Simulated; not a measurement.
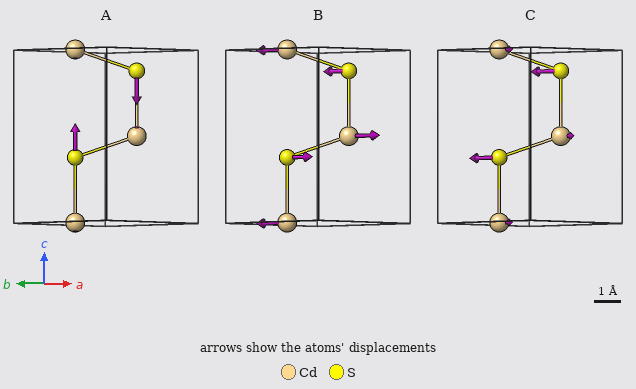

Modes of crystalline CdS, space group P6₃mc (No. 186), at the zone centre (one member of each degenerate set). Displacements are drawn as purple arrows; their common scale and sign are arbitrary. The picture is a ball-and-stick view of the cell of the calculation, seen from a free direction.

The calculation used DFT PBE, scalar-relativistic, plane waves, PAW.

Frequencies are those without the non-analytic (LO–TO) term.

### Which are infrared-active and which Raman-active?

A is B₁, silent by symmetry (neither infrared- nor Raman-active) (280 cm⁻¹). B is E₂, Raman-active by symmetry (43 cm⁻¹). C is E₁, infrared- and Raman-active by symmetry (219 cm⁻¹).

A run of the PBE phonon calculation behind this needed 40 min on one thread of Intel Xeon at 2.5 GHz (Skylake/Cascade Lake), with a peak memory of 2 GiB. The host was shared with other jobs. The program was a development build.
